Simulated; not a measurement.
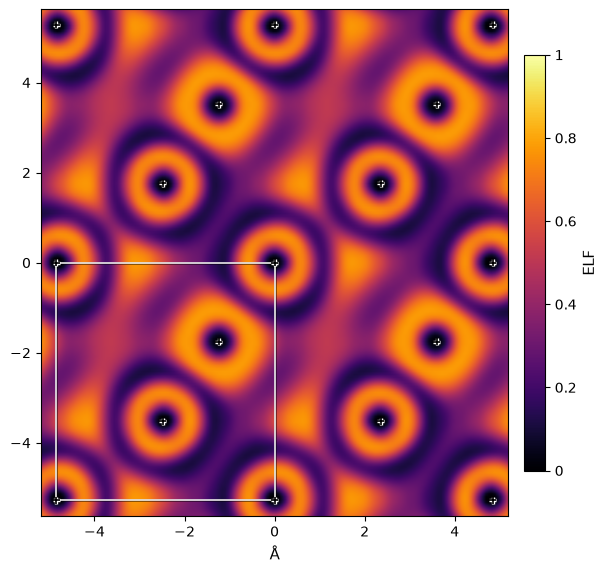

The electron localisation function on a plane through atoms (crosses mark nuclei in the plane).

Theory: DFT r2SCAN, scalar-relativistic, plane waves, PAW.

Candidates:
A. In₂SbAs, a = 4.48 Å, b = 4.48 Å, c = 21.98 Å, α = 90.00°, β = 90.00°, γ = 120.00°. Space group R3m; a cell that goes back to a database of computed crystals (as listed there, or changed since), not necessarily the ambient phase.
B. Ta₂C, a = 3.05 Å, b = 3.05 Å, c = 4.84 Å, α = 90.00°, β = 90.00°, γ = 120.00°. Space group P-3m1; changed on purpose from its base cell (equal strain along all axes, cell held, atoms relaxed: -2.0 %); computed pressure about 19 GPa in this cell.
C. SiGe, a = 3.90 Å, b = 3.90 Å, c = 6.45 Å, α = 90.00°, β = 90.00°, γ = 120.00°. Space group P6₃mc; a cell that goes back to a database of computed crystals (as listed there, or changed since), not necessarily the ambient phase.

Q: Which candidate gave the map?

A: Candidate B: Ta₂C on the (110) plane of the conventional cell, which holds Ta and C. Ta–C (2.15 Å): the ELF peaks at about 0.75 in the valence shell of C, 0.7 Å from its nucleus, and is about 0.25 at the midpoint. Ta–Ta (2.94 Å): the ELF is about 0.35 at the midpoint.

Wall-clock times, where recorded: r2SCAN relaxation (3 atoms), 2.3 min on one thread of Arm Neoverse V1; r2SCAN cell relaxation (4 atoms), 2.7 min on one thread of Intel Xeon at 2.5 GHz (Skylake/Cascade Lake). Each time covers all that its run computed. The hosts were shared, and the program was a development build.
